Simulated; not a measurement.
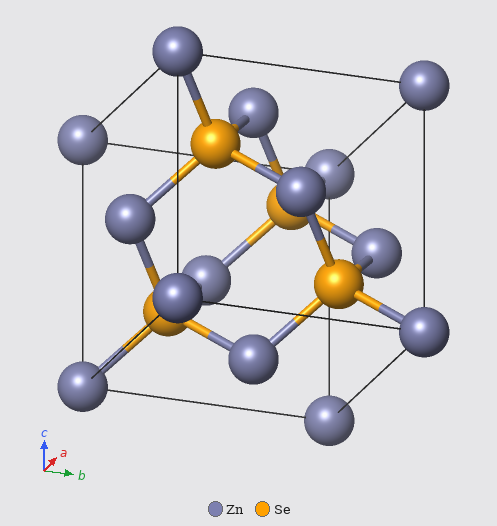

Ball-and-stick drawing of the structure, looking from a general direction. Atoms at the boundary of the conventional unit cell (the box) are drawn once for each face, edge or corner they touch. Cell: a = 5.633 Å, b = 5.633 Å, c = 5.633 Å, α = 90.00°, β = 90.00°, γ = 90.00°.

Explain the picture.

Formula: ZnSe. The structure has F-43m (No. 216) symmetry and a face-centred cubic lattice. The prototype is zinc blende (sphalerite type). It has 8 atoms to the cell (4 Zn, 4 Se). Zn bonds to four Se in a tetrahedral arrangement at about 2.4 Å. Se is coordinated by four Zn in a tetrahedral arrangement at about 2.4 Å. The bonds build a three-dimensional framework.

The initial geometry was a structure as deposited in the Crystallography Open Database. Earlier steps of the study may have refined or changed the cell and positions. The program was used for an electronic-structure calculation on it.

Cost: a run of the PBEsol phonon calculation behind this needed 9.2 min (wall time) on one thread of Arm Neoverse V1, with a peak memory of 1.2 GiB. The host was shared with other jobs. The program was a development build.
